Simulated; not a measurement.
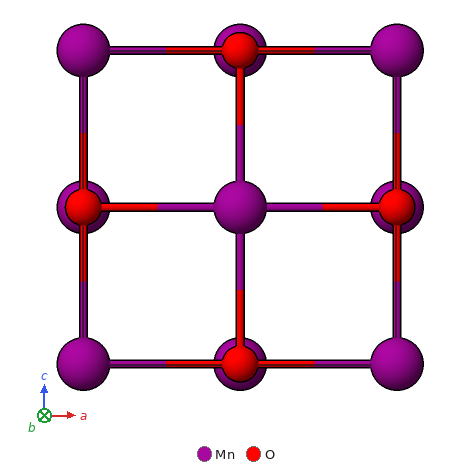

An orthographic ball-and-stick view of the structure, along the b axis. The edges of the conventional unit cell are marked.

Size of the cell: a = 4.45 Å, b = 4.45 Å, c = 4.45 Å, α = 90.00°, β = 90.00°, γ = 90.00°.

Sticks join Mn–O up to 2.67 Å (cut-off distances).

The composition is MnO.

Q: What kind of lattice is this?

A: Face-centred cubic.

Q: How is O coordinated?

A: Six Mn in an octahedral arrangement at about 2.2 Å.

Q: Describe the bonded network.

A: The bonds build a three-dimensional framework.

Origin of the cell: a structure listed in the Materials Project, with elements exchanged, so it need not be a known form of the compound. The geometry comes from a coarse first relaxation with DFT PBE, scalar-relativistic, plane waves, PAW.

Cost: the PBE cell relaxation behind this (2 atoms in its input) needed 25 s (wall time) on one thread of Intel Xeon at 2.5 GHz (Skylake/Cascade Lake), with a peak memory of 0.33 GiB. The host was shared, so the time is rough. The program was a development build.
